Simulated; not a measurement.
**A Fermi-surface study of CaTl₃ (space group Pm-3m, No. 221)**

```yaml
crystal:
  lattice:
    - [4.79400, 0.00000, 0.00000]
    - [0.00000, 4.79400, 0.00000]
    - [0.00000, 0.00000, 4.79400]
  atoms:
    - { symbol: Ca, position: [0.00000, 0.00000, 0.00000] }
    - { symbol: Tl, position: [0.00000, 0.50000, 0.50000] }
    - { symbol: Tl, position: [0.50000, 0.00000, 0.50000] }
    - { symbol: Tl, position: [0.50000, 0.50000, 0.00000] }
```

Theory: DFT PBE, spin-orbit coupling, plane waves, PAW; levels and slopes on a dense k mesh at the converged density. Non-magnetic. With an inversion centre and no moment every band is doubly degenerate; a pair is shown and named once. k mesh for the levels: 22×22×22. The geometry was not relaxed.

Part 1: The sheets

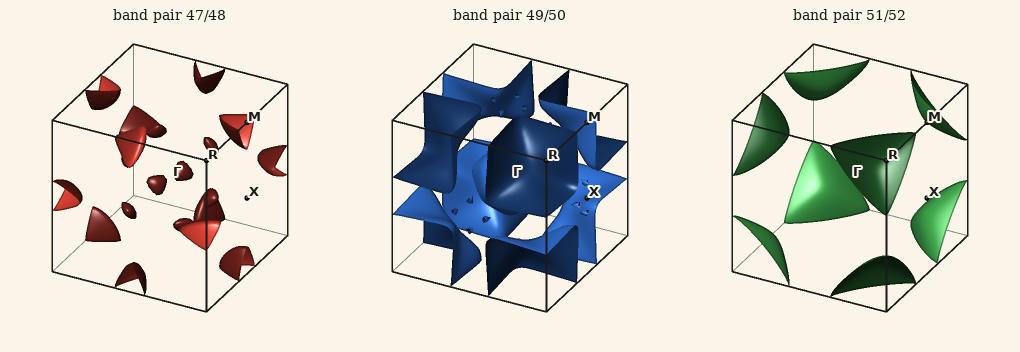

Computed Fermi surface of this crystal. Each panel holds one band. The brighter face of a sheet looks towards empty states.

> Describe the Fermi surface sheet by sheet.

Three doubly degenerate bands cross the Fermi level; this is a three-dimensional metal.

Band pair 47/48: three hole pockets centred at M (each 0.90 % of the zone) and eight hole pockets on the Γ–R line, no more than about three mesh steps wide (each 0.05 % of the zone).
Band pair 49/50: one electron pocket centred at R (36 % of the zone), one electron pocket centred at Γ (3.6 % of the zone) and specks under 0.04 % of the zone, which the mesh doesn't resolve and which may come from the interpolation.
Band pair 51/52: one electron pocket centred at R (14 % of the zone).
A pocket cut by a face of the zone is counted once with the part on the opposite face.

> How large are the density of states and the plasma frequency?

The density of states at the Fermi level is 1.4 states/eV per primitive cell. The intraband plasma frequency is 5.5 eV in all directions.

Part 2: Quantum oscillations

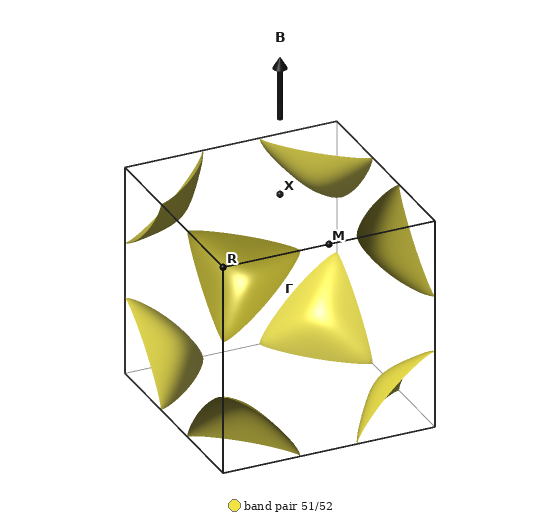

A band of this crystal with a closed pocket at the Fermi level (other bands may have more); the arrow B points along ⟨100⟩. One band is drawn. The brighter face of a sheet looks towards empty states. Conventional cell: a = 4.79 Å, b = 4.79 Å, c = 4.79 Å, α = 90.00°, β = 90.00°, γ = 90.00°.

> Estimate the largest cross-section normal to ⟨100⟩, and the quantum-oscillation frequency for a field along ⟨100⟩, of the pocket of band pair 51/52 at R.

The electron pocket of band pair 51/52 at R: about 0.56 Å⁻², so F = ħA/2πe ≈ 5.9 kT; it holds 0.27 electrons per cell.

Part 3: Speeds

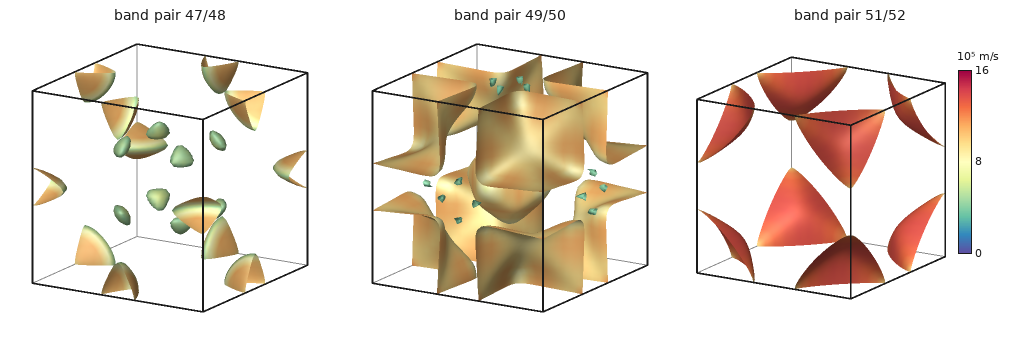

Fermi surface of this crystal, coloured by the Fermi speed.

> Give the range and mean of the Fermi speed for each band.

Band pair 47/48: 4.5 to 11 × 10⁵ m/s over most of the sheet, 7.3 × 10⁵ m/s on average over states. Band pair 49/50: 4.2 to 11 × 10⁵ m/s over most of the sheet, 9.0 × 10⁵ m/s on average over states. Band pair 51/52: 12 to 14 × 10⁵ m/s over most of the sheet, 13 × 10⁵ m/s on average over states.

> Which of these bands adds most to the density of states at the Fermi level?

Band pair 49/50, with 0.88 of 1.4 states/eV per cell.

Part 4: Cuts and bands

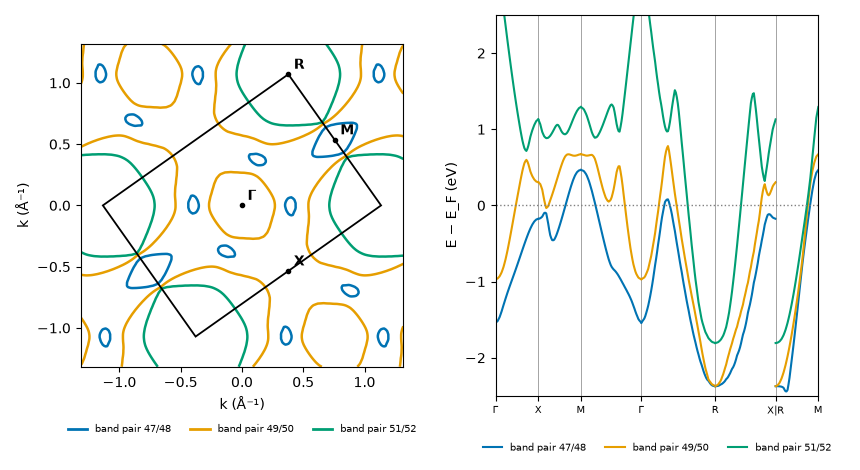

This crystal: cut through the Fermi surface in the plane through Γ, R and M, and the bands that cross the Fermi level.

> Give each band's level at the labelled points, in eV from the Fermi level.

| band | Γ | R | M | X |
| --- | --- | --- | --- | --- |
| band pair 47/48 | −1.54 | −2.37 | +0.47 | −0.18 |
| band pair 49/50 | −0.97 | −2.37 | +0.67 | +0.30 |
| band pair 51/52 | above | −1.81 | +1.29 | +1.13 |

Negative values are filled states; "above" and "below" lie outside the plotted window.

Part 5: Weight on the atoms

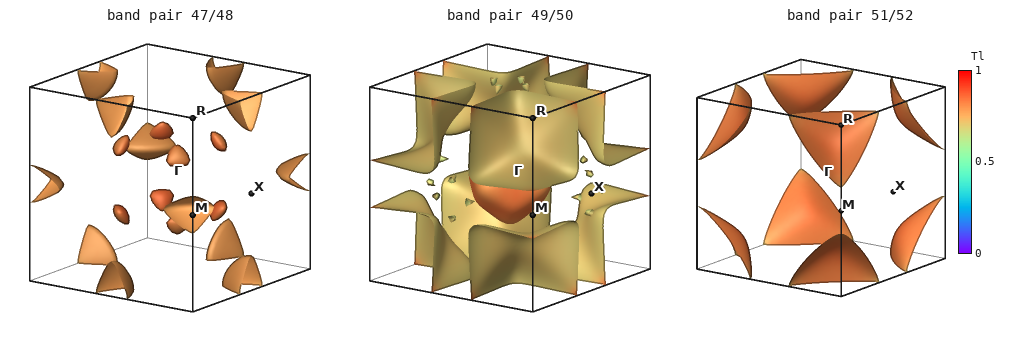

Fermi surface of this crystal, coloured by the weight of the states on Tl (Voronoi cells).

> On which elements do the states at the Fermi level lie?

Band pair 47/48: Tl (79 %) and Ca (21 %). Band pair 49/50: Tl (72 %) and Ca (28 %). Band pair 51/52: Tl (82 %) and Ca (18 %).

The Fermi level moves by 0.046 eV between the self-consistent and the finer mesh, more than the depth of the shallowest pocket, which is therefore unsettled. Necks and pockets thinner than about two mesh steps aren't resolved, so separate pockets may in truth be joined.

The run (self-consistency and the dense mesh) took 12 min on 1 thread of Arm Neoverse V2, on a shared host, peak memory 2 GiB.
